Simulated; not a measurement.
A series of calculations on TiH2

**1. Relaxation**

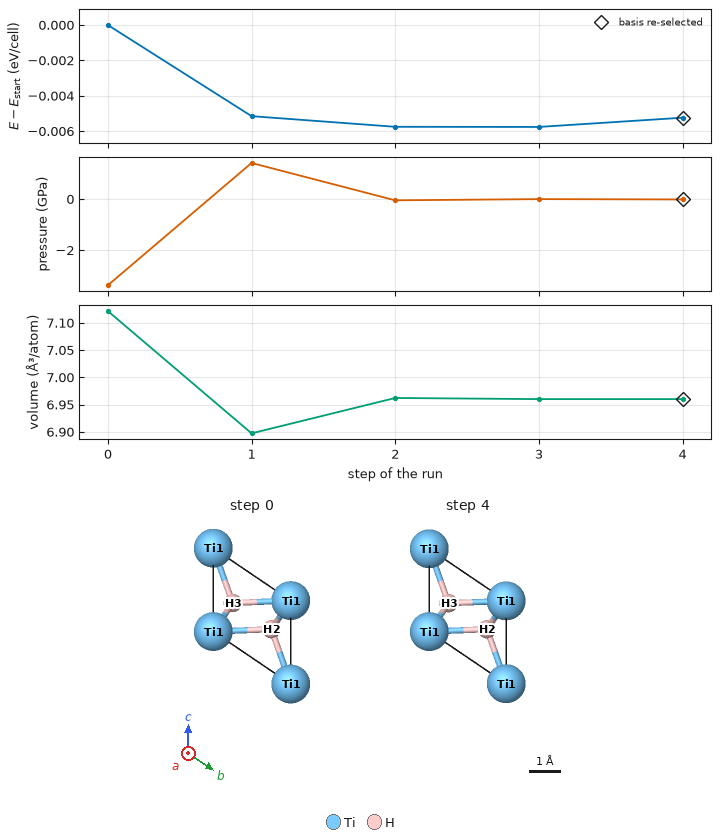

First and last geometry of a relaxation of crystalline TiH2 (set up in I4/mmm), with the history of the run. Style: ball-and-stick. Shown: the cell of the calculation, along the a axis.

All numbers below come from an electronic-structure code, DFT PBEsol, scalar-relativistic, plane waves, PAW.

Input
```yaml
crystal:
  lattice:
    - [-1.600965077, 1.600965077, 2.083914324]
    - [1.600965077, -1.600965077, 2.083914324]
    - [1.600965077, 1.600965077, -2.083914324]
  atoms:
    - { symbol: Ti, position: [0.0, 0.0, 0.0] }
    - { symbol: H, position: [0.25, 0.75, 0.5] }
    - { symbol: H, position: [0.75, 0.25, 0.5] }
basis:
  ecutwfc: 420
kpoints:
  mp_grid: { grid: [18, 18, 18] }
hamiltonian:
  xc: pbesol
scf:
  occupations: { method: gaussian, width: 0.1 }
output:
  forces: true
  stress: true
  eigenvalues: true
relax:
  adjacent_minimum: "off"
  f_tol: 0.005
  max_steps: 80
  cell: { stress_tol: 0.05 }
```

Command:
```bash
dft run input.yaml --threads 1 --pin off --max-ram 1331MiB --backend cpu --events-out ev --progress --plain --runs-dir out
```

> What do the curves and the structures tell?

It converged. Over 3 accepted moves (4 points after the start) the energy falls by 5.2 meV per cell of the calculation. All forces vanish by symmetry, so only the cell relaxes. Pressure: −3.37 GPa at the start and −0.01 GPa at the end. The SCF was repeated once at an unchanged geometry on a basis and grid sized afresh for the cell, which shifted the energy by 0.5 meV per cell of the calculation at most. No atom moves by more than 0.005 Å relative to the cell. The volume changes by −2.3 %, with a = b = c 3.077 → 3.054 Å (−0.7 %). Some distances before and after: Ti1–Ti1 3.202 → 3.176 Å, Ti1–Ti1 (another image) 3.077 → 3.054 Å, Ti1–H2 1.910 → 1.896 Å. The space group stays I4/mmm (No. 139). The run took of the order of 70 core-seconds on a shared host.

```tsv
step	E − E(0), meV/atom	pressure, GPa	volume, Å³/atom	note
0	0.00	-3.37	7.122	
1	-1.72	1.41	6.897	
2	-1.92	-0.05	6.962	
3	-1.92	0.00	6.960	
4	-1.75	-0.01	6.960	same geometry, new basis
```

**2. Relaxation**

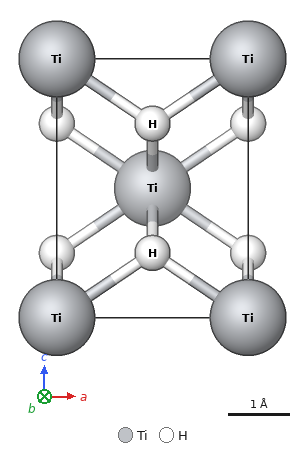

Starting structure of a crystal of TiH2 (set up in I4/mmm). The picture is a ball-and-stick view of the cell of the calculation, seen along the b axis.

Case: uniaxial strain along c of +3.0 %; a, b and atoms relaxed.

Method: DFT PBEsol, scalar-relativistic, plane waves, PAW.

The input:
```yaml
crystal:
  lattice:
    - [3.1523972618, 0.0, 0.0]
    - [0.0, 3.1523972618, 0.0]
    - [0.0, 0.0, 4.2637068828]
  atoms:
    - { symbol: Ti, position: [0.0, 0.0, 0.0] }
    - { symbol: Ti, position: [0.5, 0.5, 0.5] }
    - { symbol: H, position: [0.5, 0.0, 0.25] }
    - { symbol: H, position: [0.0, 0.5, 0.25] }
    - { symbol: H, position: [0.0, 0.5, 0.75] }
    - { symbol: H, position: [0.5, 0.0, 0.75] }
basis:
  ecutwfc: 420
kpoints:
  mp_grid: { grid: [12, 12, 8] }
hamiltonian:
  xc: pbesol
scf:
  occupations: { method: gaussian, width: 0.1 }
output:
  forces: true
  stress: true
  eigenvalues: true
relax:
  adjacent_minimum: "off"
  f_tol: 0.008
  max_steps: 40
  cell: { stress_tol: 0.015, fix: [c, angles] }
```

Run as
```bash
dft run input.yaml --threads 1 --pin off --max-ram 1331MiB --backend cpu --events-out ev --progress --plain --runs-dir out
```

Predict the outcome.

Answer. The energy falls by 1.9 meV per cell of the calculation in 2 accepted moves (3 points after the start). All forces vanish by symmetry, so only the cell relaxes. Pressure: −1.83 GPa at the start and −0.37 GPa at the end. The SCF was repeated once at an unchanged geometry on a basis and grid sized afresh for the cell, which shifted the energy by 0.5 meV per cell of the calculation at most. The atoms keep their places relative to the cell (all moves are under 0.005 Å). The volume changes by −1.0 %, with a = b 3.152 → 3.137 Å (−0.5 %), c unchanged at 4.264 Å. Near-neighbour distances that change, for instance: Ti1–Ti1 3.152 → 3.137 Å, Ti1–Ti2 3.084 → 3.077 Å, Ti1–H3 1.903 → 1.896 Å. The space group stays I4/mmm (No. 139).

**3. Series**

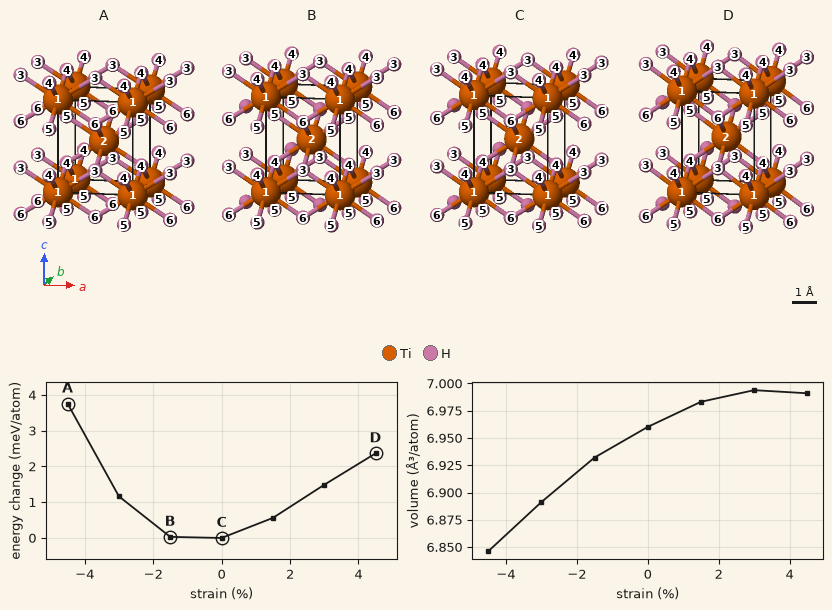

Members of a series of calculations on a crystal of TiH₂ (set up in I4/mmm), marked on the first curve. A ball-and-stick model of the cell of the calculation, seen slightly off an axis.

Computed with DFT PBEsol, scalar-relativistic, plane waves, PAW. Settings: plane-wave cutoff 420 eV; k-point mesh 12 × 12 × 8; occupations gaussian; smearing width 0.1 eV; no spin polarisation.

Which kind of strain is it, and how does the structure respond?

Uniaxial strain along c; a, b and atoms relaxed. A (strain −4.5 %): energy change 3.8 meV/atom, volume 6.85 Å³ per atom. B (strain −1.5 %): energy change 0.0 meV/atom, volume 6.93 Å³ per atom. C (strain 0.0 %): energy change 0.0 meV/atom, volume 6.96 Å³ per atom. D (strain 4.5 %): energy change 2.4 meV/atom, volume 6.99 Å³ per atom. The rest compares A with D. The volume changes by +2.1 %, with a = b 3.223 → 3.114 Å (−3.4 %), c 3.953 → 4.326 Å (+9.4 %). Some distances before and after: H–Ti 1.891 → 1.896 Å.
